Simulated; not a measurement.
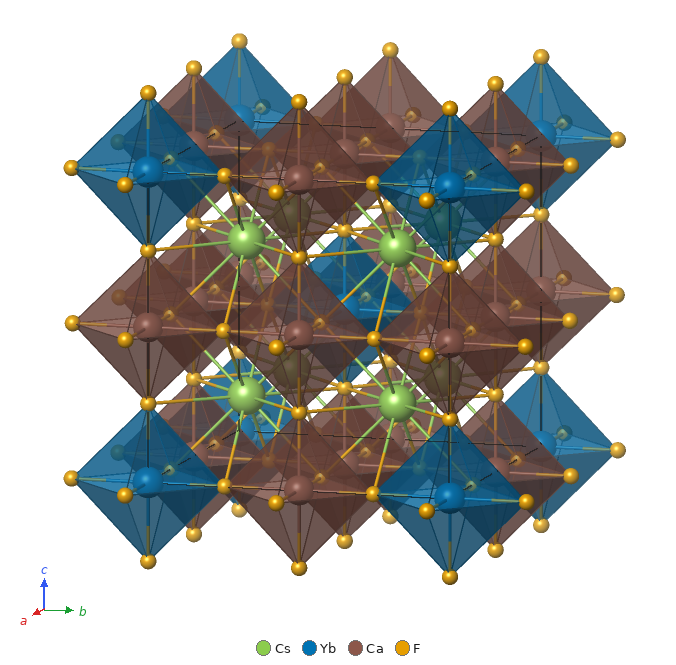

We look at a polyhedral model of the crystal slightly off an axis. The conventional unit cell is outlined; an atom on or near a face, edge or corner is repeated at each equivalent position. Some neighbours outside the box are added.

Lattice parameters: a = 9.158 Å, b = 9.158 Å, c = 9.158 Å, α = 90.00°, β = 90.00°, γ = 90.00°.

Sticks mark Ca–F up to 2.86 Å, Cs–F up to 3.91 Å, F–Yb up to 3.17 Å (cut-off distances).

The composition is Cs4Ca3YbF12.

**Give the crystal system and centring.**

Body-centred cubic.

**How many neighbours does Yb have, and of what kind?**

Six F in an octahedral arrangement at about 2.3 Å.

**Describe the coordination of Ca.**

Six F in an octahedral arrangement at about 2.3 Å.

**Describe the connectivity.**

With all bonds counted the structure is a three-dimensional framework. Leaving out the bonds to Ca and Cs, what remains is separate YbF6 groups.

**Name the polyhedra and say how they connect.**

The polyhedra are CaF6 octahedra and YbF6 octahedra; they share corners.

The structure was taken from a structure listed in the Materials Project, repeated into a supercell with a point defect put in. The atoms were relaxed in a fixed cell with the program, DFT PBE+U, scalar-relativistic, plane waves, PAW.

Run time: the PBE+U relaxation behind this (20 atoms in its input) took 5.3 s of wall time on 8 threads of Arm Neoverse V2, with a peak memory of 0.88 GiB. The command was `dft run input.yaml --threads 8 --pin off --max-ram 14336MiB --backend cpu --events-out ev --progress --plain --runs-dir out`. The host was shared, and the program was a development build.
